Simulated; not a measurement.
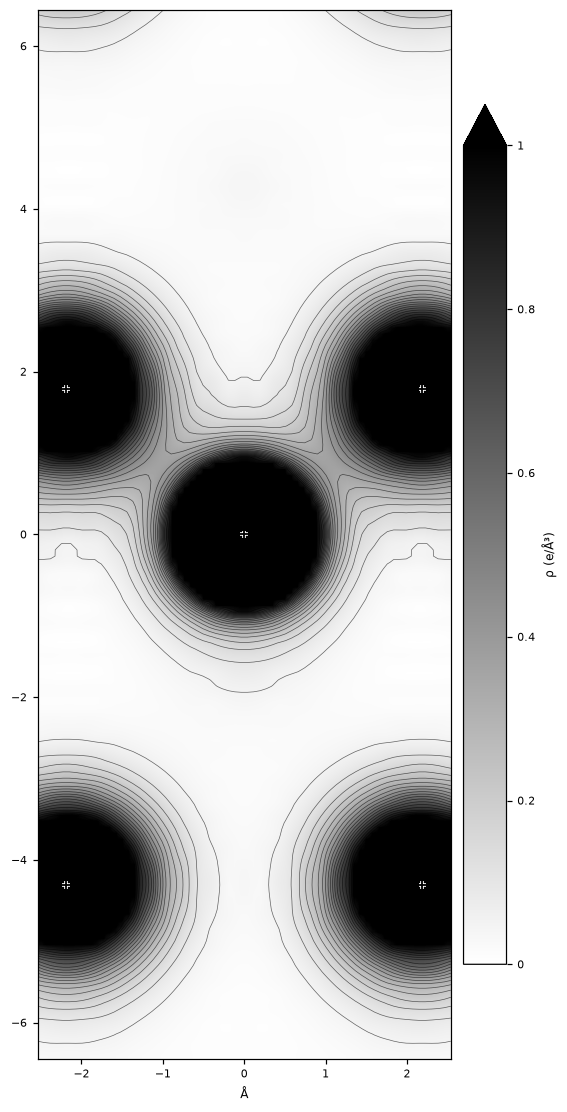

The valence charge density (pseudo) on a plane through atoms (crosses mark nuclei in the plane).

Computed with DFT PBE+D3(BJ), scalar-relativistic, plane waves, PAW.

Candidates:
A. MnB2, a = 2.96 Å, b = 2.96 Å, c = 2.90 Å, α = 90.00°, β = 90.00°, γ = 120.00°. Space group P6/mmm; spin-polarised.
B. HgI2, a = 4.38 Å, b = 4.38 Å, c = 12.18 Å, α = 90.00°, β = 90.00°, γ = 90.00°. Space group P4₂/nmc; changed on purpose from its base cell (volume × 0.97, shape and atoms relaxed).
C. Te2W, a = 3.51 Å, b = 3.51 Å, c = 17.35 Å, α = 90.00°, β = 90.00°, γ = 120.00°. Space group P-6m2; a structure from a database of computed crystals, not necessarily the ambient phase.

**Which candidate gave the map?**

Candidate B: HgI2 on the (010) plane of the conventional cell, which holds Hg and I. Hg–I (2.82 Å): ρ is about 0.37 e/Å³ halfway.

Run times: 3 timed runs behind this (inputs of 3 to 6 atoms) needed 49 s to 2.5 min of wall time each, on one thread of Intel Xeon 6975P-C (Granite Rapids) or Intel Xeon Platinum 8375C (Ice Lake). The hosts were shared with other jobs. The program was a development build.
